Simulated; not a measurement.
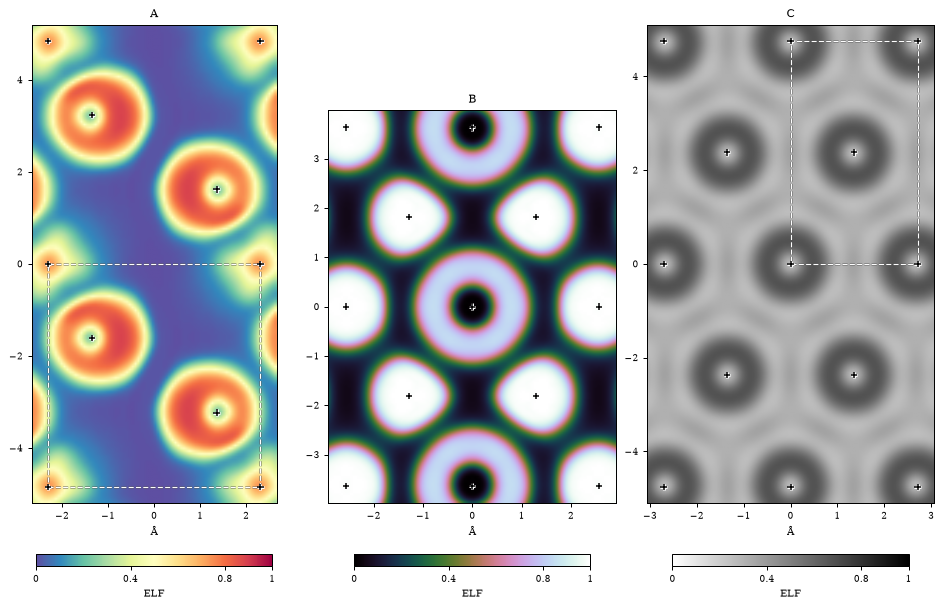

The ELF of 3 systems, each on a plane through atoms (crosses mark nuclei in the plane).

Level of theory: Kohn-Sham DFT of a periodic cell, PBE, built-in PAW.

System 1: NiO$_{2}$, the (110) plane of the conventional cell. Space group P-3m1; a cell that goes back to a database of computed crystals (as listed there, or changed since), not necessarily the ambient phase; computed pressure about 3 GPa in this cell; the program warned that a starting moment wasn't kept; spin-polarised, but the moments vanished.

System 2: LaH$_{3}$, the (101) plane of the conventional cell. Space group Fm-3m; a cell that goes back to a database of computed crystals (as listed there, or changed since), not necessarily the ambient phase; computed pressure about 30 GPa in this cell.

```
La H
1.0
     5.13757    0.00000    0.00000
     0.00000    5.13757    0.00000
     0.00000    0.00000    5.13757
La H
4 12
Direct
  0.00000 0.00000 0.00000
  0.50000 0.50000 0.00000
  0.50000 0.00000 0.50000
  0.00000 0.50000 0.50000
  0.25000 0.25000 0.25000
  0.75000 0.75000 0.25000
  0.75000 0.25000 0.75000
  0.25000 0.75000 0.75000
  0.75000 0.25000 0.25000
  0.25000 0.75000 0.25000
  0.25000 0.25000 0.75000
  0.75000 0.75000 0.75000
  0.50000 0.00000 0.00000
  0.00000 0.50000 0.00000
  0.00000 0.00000 0.50000
  0.50000 0.50000 0.50000
```

System 3: Ir, the (101̄) plane of the conventional cell. Space group I4/mmm; computed pressure about 4 GPa in this cell.

```yaml
crystal:
  lattice:
    - [0.00000, -1.91560, -1.91560]
    - [0.00000, -1.91560, 1.91560]
    - [-3.90782, 0.00000, 0.00000]
  atoms:
    - { symbol: Ir, position: [0.50000, 0.50000, 0.50000] }
    - { symbol: Ir, position: [0.00000, 0.00000, 0.00000] }
```

> Which map belongs to which system?

Panel A is system 1, NiO$_{2}$: the plane holds Ni and O. Ni–O (1.88 Å): the ELF peaks at about 0.85 in the valence shell of O, 0.6 Å from its nucleus, and is about 0.30 at the midpoint; no localised pair shows between them. Panel B is system 2, LaH$_{3}$: the plane holds La and H. La–H (2.22 Å): the ELF climbs to about 1 towards the hydrogen. Panel C is system 3, Ir: the plane holds Ir. Ir–Ir (2.71 Å): the ELF is about 0.35 at the midpoint.

Wall times: PBE cell relaxation (4 atoms), 2.9 s on 2 threads of Arm Neoverse V2; PBE single point (2 runs), 1.5 to 6.4 s each on 2 threads of Arm Neoverse V1. Launch command of the longest: `dft run input.yaml --threads 2 --pin off --max-ram 5120MiB --backend cpu --events-out ev --progress --plain --runs-dir out`. This isn't a like-for-like benchmark. The hosts were shared with other jobs. The program was a development build.
